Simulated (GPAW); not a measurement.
# MgB2 (P6/mmm) in GPAW: reference runs

How does MgB2 come out in PBE? The cell is run as given and disturbed.

Program: GPAW 26.7.0. These are calculated values, not measurements. Logs are shortened: lines on timing, memory, paths and dates and some standing lists are left out, and cuts for length are marked. The log counts tension as positive stress, the text compression.

### 1 The structure

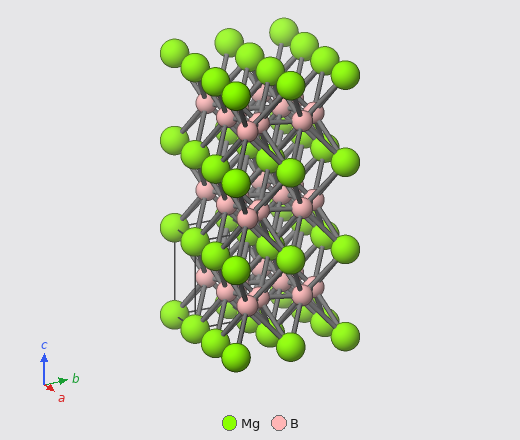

The structure, seen slightly off an axis (magnesium green, boron pink).

### 2 Single point, PBE

Contents of run.py:

```python
from ase import Atoms
from ase.dft.bandgap import bandgap
from ase.io import write
from ase.units import GPa
from gpaw import GPAW, PW

atoms = Atoms(['Mg', 'B', 'B'],
              cell=[[3.085, 0.0, 0.0],
                    [-1.5425, 2.6716883707, 0.0],
                    [0.0, 0.0, 3.523]],
              scaled_positions=[[0.0, 0.0, 0.0],
                                [0.6666666667, 0.3333333333, 0.5],
                                [0.3333333333, 0.6666666667, 0.5]],
              pbc=True)

calc = GPAW(mode=PW(800),
            xc='PBE',
            kpts={'size': (10, 10, 8), 'gamma': True},
            occupations={'name': 'fermi-dirac', 'width': 0.05},
            nbands=17,
            convergence={'density': 1e-05, 'energy': 1e-05},
            maxiter=150,
            txt='gpaw.txt')
atoms.calc = calc
energy = atoms.get_potential_energy()
forces = atoms.get_forces()
stress = atoms.get_stress()
calc.write('gs.gpw')
write('result.traj', atoms)
print(f'Energy: {energy:.6f} eV')
print('Forces (eV/A):')
print(forces.round(4))
print('Stress (GPa):', (stress / GPa).round(3))
print('Fermi level:', round(calc.get_fermi_level(), 4), 'eV')
print(f'Gap: {bandgap(calc)[0]:.4f} eV, direct: {bandgap(calc, direct=True)[0]:.4f} eV')
```

Potentials or basis: GPAW PAW data sets (gpaw-data 1.2.1), pw.

On the command line:

```bash
> OMP_NUM_THREADS=1 python run.py
```

gpaw.txt:

```text
__  _  _
 | _ |_)|_||  |
 |__||  | ||/\| - 26.7.0

Input parameters:
  mode=PW(ecut=800.0),
  convergence={'density': 1e-05, 'energy': 1e-05},
  kpts=MonkhorstPack(size=(10, 10, 8), gamma=True),
  maxiter=150,
  nbands=17,
  occupations=Occupations(name='fermi-dirac', width=0.05),
  xc=XC(name='PBE')

Diagonalizing LCAO Hamiltonian
Converting LCAO to pw mode

         B  B

       Mg

Atoms  # Å, Bohr magnetons
|   | symbol |         x |        y |        z |    initial magnetic moments |
|---|--------|-----------|----------|----------|-----------------------------|
| 0 |     Mg |  0.000000 | 0.000000 | 0.000000 | ( 0.0000,  0.0000,  0.0000) |
| 1 |      B |  1.542500 | 0.890563 | 1.761500 | ( 0.0000,  0.0000,  0.0000) |
| 2 |      B | -0.000000 | 1.781126 | 1.761500 | ( 0.0000,  0.0000,  0.0000) |

Unit cell  # Å
| periodic |         x |        y |        z |  lengths |     angles |
|----------|-----------|----------|----------|----------|------------|
|      yes |  3.085000 | 0.000000 | 0.000000 | 3.085000 |  90.000000 |
|      yes | -1.542500 | 2.671688 | 0.000000 | 3.085000 |  90.000000 |
|      yes |  0.000000 | 0.000000 | 3.523000 | 3.523000 | 120.000000 |

Number of symmetries: 24
Symmetry operations  # r_c * U_cc + t_c -> r_c
|    | kind |            matrix            |
|----|------|------------------------------|
|  0 |  σ   |  1, 1, 0,  0,-1, 0,  0, 0, 1 |
|  1 |  C2  |  1, 1, 0,  0,-1, 0,  0, 0,-1 |
|  2 |  C6  |  1, 1, 0, -1, 0, 0,  0, 0, 1 |
|  3 |  S6  |  1, 1, 0, -1, 0, 0,  0, 0,-1 |
|  4 |  E   |  1, 0, 0,  0, 1, 0,  0, 0, 1 |
|  5 |  σ   |  1, 0, 0,  0, 1, 0,  0, 0,-1 |
|  6 |  σ   |  1, 0, 0, -1,-1, 0,  0, 0, 1 |
|  7 |  C2  |  1, 0, 0, -1,-1, 0,  0, 0,-1 |
|  8 |  σ   |  0, 1, 0,  1, 0, 0,  0, 0, 1 |
|  9 |  C2  |  0, 1, 0,  1, 0, 0,  0, 0,-1 |
| 10 |  C3  |  0, 1, 0, -1,-1, 0,  0, 0, 1 |
| 11 |  S3  |  0, 1, 0, -1,-1, 0,  0, 0,-1 |
| 12 |  C6  |  0,-1, 0,  1, 1, 0,  0, 0, 1 |
| 13 |  S6  |  0,-1, 0,  1, 1, 0,  0, 0,-1 |
| 14 |  σ   |  0,-1, 0, -1, 0, 0,  0, 0, 1 |
| 15 |  C2  |  0,-1, 0, -1, 0, 0,  0, 0,-1 |
| 16 |  σ   | -1, 0, 0,  1, 1, 0,  0, 0, 1 |
| 17 |  C2  | -1, 0, 0,  1, 1, 0,  0, 0,-1 |
| 18 |  C2  | -1, 0, 0,  0,-1, 0,  0, 0, 1 |
| 19 |  i   | -1, 0, 0,  0,-1, 0,  0, 0,-1 |
| 20 |  C3  | -1,-1, 0,  1, 0, 0,  0, 0, 1 |
| 21 |  S3  | -1,-1, 0,  1, 0, 0,  0, 0,-1 |
| 22 |  σ   | -1,-1, 0,  0, 1, 0,  0, 0, 1 |
| 23 |  C2  | -1,-1, 0,  0, 1, 0,  0, 0,-1 |

BZ-sampling:
  Number of BZ points: 800
  Number of IBZ points: 70

  Monkhorst-Pack size: [10, 10, 8]
  Monkhorst-Pack shift: [0.05, 0.05, 0.0625]

K-points  # in reciprocal-cell coordinates
|     |                                coordinates |     weight |
|-----|--------------------------------------------|------------|
|   0 | (  0.00000000,   0.00000000,   0.00000000) | 0.00125000 |
|   1 | (  0.00000000,   0.00000000,   0.12500000) | 0.00250000 |
|   2 | (  0.00000000,   0.00000000,   0.25000000) | 0.00250000 |
|   3 | (  0.00000000,   0.00000000,   0.37500000) | 0.00250000 |
|   4 | (  0.00000000,   0.00000000,   0.50000000) | 0.00125000 |
|   5 | (  0.10000000,   0.00000000,   0.00000000) | 0.00750000 |
|   6 | (  0.10000000,   0.00000000,   0.12500000) | 0.01500000 |
|   7 | (  0.10000000,   0.00000000,   0.25000000) | 0.01500000 |
|   8 | (  0.10000000,   0.00000000,   0.37500000) | 0.01500000 |
|   9 | (  0.10000000,   0.00000000,   0.50000000) | 0.00750000 |
| ... |                                            |            |
|  69 | (  0.50000000,   0.50000000,   0.50000000) | 0.00375000 |

Plane wave coefficients: 1509
Cutoff: 800.0 eV

Spin-components: 1 (collinear spins)
Bands:           17
Projectors:      15
Spin-degeneracy: 2
Datatype:        complex128

Density:
  Valence electrons: 16.0
  Components: 1
  Grid points: [21 21 24]
  Charge: 0.0  # |e|

Potential:
  Grid points: [21 21 24]

species:
  Mg:
    name:    Magnesium
    Z:       12.0
    valence: 10
    core:    2
    charge:  0.0  # [|e|]
    compensation charges:
      type: gauss
      rc: 0.33  # [Å]
      lmax: 2
    cutoffs:
      filter: 1.86  # [Å]
      core: 0.54  # [Å]
    projectors
    | kind |    occ | energy [eV] | rcut [Å] |
    |------|--------|-------------|----------|
    |   2s |  2.000 |     -79.840 |    1.090 |
    |   3s |  2.000 |      -4.705 |    1.090 |
    |   2p |  6.000 |     -46.613 |    1.085 |
    |   3p |  0.000 |      -1.330 |    1.085 |
    |    d |        |       0.000 |    1.037 |

    Using partial waves for Mg as LCAO basis

  B:
    name:    Boron
    Z:       5.0
    valence: 3
    core:    2
    charge:  0.0  # [|e|]
    compensation charges:
      type: gauss
      rc: 0.20  # [Å]
      lmax: 2
    cutoffs:
      filter: 1.14  # [Å]
      core: 1.38  # [Å]
    projectors
    | kind |    occ | energy [eV] | rcut [Å] |
    |------|--------|-------------|----------|
    |   2s |  2.000 |      -9.443 |    0.635 |
    |   2p |  1.000 |      -3.606 |    0.635 |
    |    s |        |      17.768 |    0.635 |
    |    p |        |      23.605 |    0.635 |
    |    d |        |       0.000 |    0.635 |

    Using partial waves for B as LCAO basis

Reference energy: -6788.624023  # eV

eigensolver:
  PPCG
  Converge bands: occupied
  niter=2

density mixing:
  MSR1-Mixer
  Pratt-step length: 0.05
  Maximum mixing coefficient: 0.75
  Old densities: 10
  SVD Regularization: 0.005
  Good broyden scale: 1.0
  Trust region scale: 1.0
  Backstep threshold: 4.0
  History deletion threshold: 6.0
  Fourier metric: weight=20.0, sigma=0.015

occupation numbers:
  Fermi-Dirac:
    width: 0.0500  # eV

poisson solver:
  ecut: 6400.0  # eV

xc functional:
  name: PBE with 2 nearest neighbor stencil

convergence criteria:
- Maximum integral of absolute [dens]ity change: 1e-05 electrons / valence electron
- Maximum [total energy] change in last 3 cyles: 1e-05 eV / valence electron
- Maximum integral of absolute [eigenst]ate change: 4e-08 eV^2 / valence electron
maximum number of iterations: 150

SCF iterations
|iter     | |      energy | eigst |  dens |
|---------|-|-------------|-------|-------|
|iter:   1| |  -16.880962 | +0.12 |       |
|iter:   2| |  -16.610475 | -2.32 | -0.95 |
|iter:   3| |  -15.425283 | -1.28 | -0.99 |
|iter:   4| |  -15.423460 | -3.26 | -1.78 |
|iter:   5| |  -15.424929 | -3.88 | -2.09 |
|iter:   6| |  -15.424954 | -5.53 | -3.10 |
|iter:   7| |  -15.424951c| -6.17 | -3.72 |
|iter:   8| |  -15.424952c| -7.53c| -4.69 |
|iter:   9| |  -15.424952c| -8.10c| -5.12c|

Converged in 9 steps
Energy contributions relative to reference atoms: (reference = -6788.624023)

Energy contributions:
  Kinetic:          10.061629
  Coulomb:          -6.174274
  Zero:             -0.020363
  External:          0.000000
  Xc:              -19.288898
  Entropy:          -0.006092
  Spinorbit:         0.000000
  ----------------------------
  Free energy:     -15.427997
  Extrapolated:    -15.424952

dipole moment: (-2.215106, -3.836677, -5.059202)  # |e|*Ang

Fermi level: 7.251
Eigenvalues  # (at kpt = [0.000, 0.000, 0.000])
| band index |      eig [eV] | occ [0-2] |
|------------|---------------|-----------|
|          0 |       -68.091 |     2.000 |
|          1 |       -34.864 |     2.000 |
|          2 |       -34.864 |     2.000 |
|          3 |       -34.848 |     2.000 |
|          4 |        -5.196 |     2.000 |
|          5 |         4.280 |     2.000 |
|          6 |         7.576 |     0.003 |
|          7 |         7.576 |     0.003 |
|          8 |         8.866 |     0.000 |
|          9 |        13.515 |     0.000 |
|         10 |        13.515 |     0.000 |
|         11 |        15.280 |     0.000 |
|         12 |        17.141 |     0.000 |
|         13 |        19.902 |     0.000 |
|        ... |               |           |
|         16 |        26.287 |     0.000 |

No gap
No difference between direct/indirect transitions

Forces  # eV/Ang
|        x |        y |       z |
|----------|----------|---------|
|  0.00000 |  0.00000 | 0.00000 |  # Mg   0
| -0.00000 | -0.00000 | 0.00000 |  # B    1
|  0.00000 | -0.00000 | 0.00000 |  # B    2

Stress tensor  # eV/Ang^3
|         x |         y |        z |
|-----------|-----------|----------|
|  0.007173 | -0.000000 | 0.000000 |
| -0.000000 |  0.007173 | 0.000000 |
|  0.000000 |  0.000000 | 0.007506 |

# Writing to gs.gpw (mode='')
```

It took 14 s on 1 thread of AMD EPYC 9R45 (Zen 5), shared host; peak memory 0.19 GiB.

What came out:

```
Free energy            : -15.4280 eV
Pressure               : -1.2 GPa
Band gap on the k mesh : none (metal or under the smearing width)
```

[end of part 1 of 2]
